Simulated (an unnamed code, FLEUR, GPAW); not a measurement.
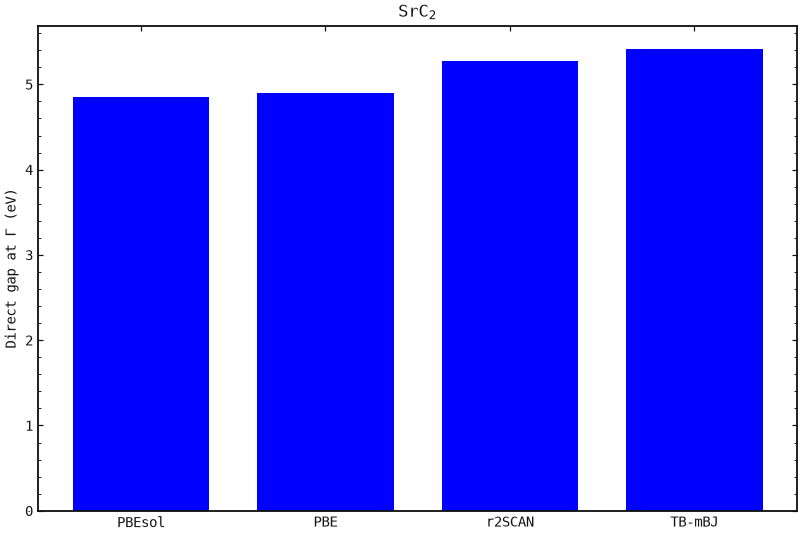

Direct gap at Γ, by several methods on one cell of SrC2, space group I4/mmm (No. 139), 3 atoms in the primitive cell; a = 4.114 Å, c = 6.766 Å (tetragonal axes). All runs are without spin-orbit coupling and carry no moments. The cell is at 7 GPa in PBE. The smallest gap is indirect or lies off these points.

### How do the methods rank at Γ?

From low to high: PBEsol 4.85, PBE 4.90, r2SCAN 5.28, TB-mBJ 5.41 eV. Too close to rank are PBEsol against PBE (different programs).

| method | program | Γ (eV) |
| --- | --- | --- |
| PBEsol | FLEUR | 4.85 |
| PBE | unnamed-code LAPW | 4.90 |
| r2SCAN | FLEUR | 5.28 |
| TB-mBJ | GPAW | 5.41 |

Settings. PBEsol: all-electron, 9×9×9 k mesh, Fermi-Dirac smearing of 0.05 eV (FLEUR). PBE: all-electron LAPW, 9×9×9 k mesh, Fermi-Dirac smearing of 0.05 eV (unnamed code). r2SCAN: all-electron, 9×9×9 k mesh, Fermi-Dirac smearing of 0.05 eV (FLEUR MaX-R8.1 (later development tree)). TB-mBJ: GPAW PAW data sets for LDA (gpaw-data 1.2.1), 8×8×8 k mesh, 800 eV cutoff, Fermi-Dirac smearing of 0.05 eV (GPAW).

These are four of the 8 methods that were run on this cell. The runs come from different programs and meshes, which adds differences of its own. LDA, GGA and most meta-GGA functionals understate gaps. PBE: forces of over 1 eV/Å show positions far from the minimum, so gaps and moduli don't describe the material at rest. r2SCAN: the meta-GGA is that of a development version, with a GGA for the radial functions and cores and without core tails. TB-mBJ: the PAW data sets were made with another functional. TB-mBJ: this is a model potential built to give gaps, with no total energy. Over all k points computed the smallest gap is 1.81 eV in PBEsol, 1.98 eV in PBE (mesh alone), 2.24 eV in r2SCAN and 3.34 eV in TB-mBJ (mesh alone), and a mesh with an odd division can miss a smaller one.

Wall-clock with 3 atoms in the input: PBE single point in the unnamed code, 64 s on 2 threads, on Arm Neoverse V1 or Arm Neoverse V2. Time covers all that its run computed. The hosts were shared with other jobs. The unnamed code was a development build.
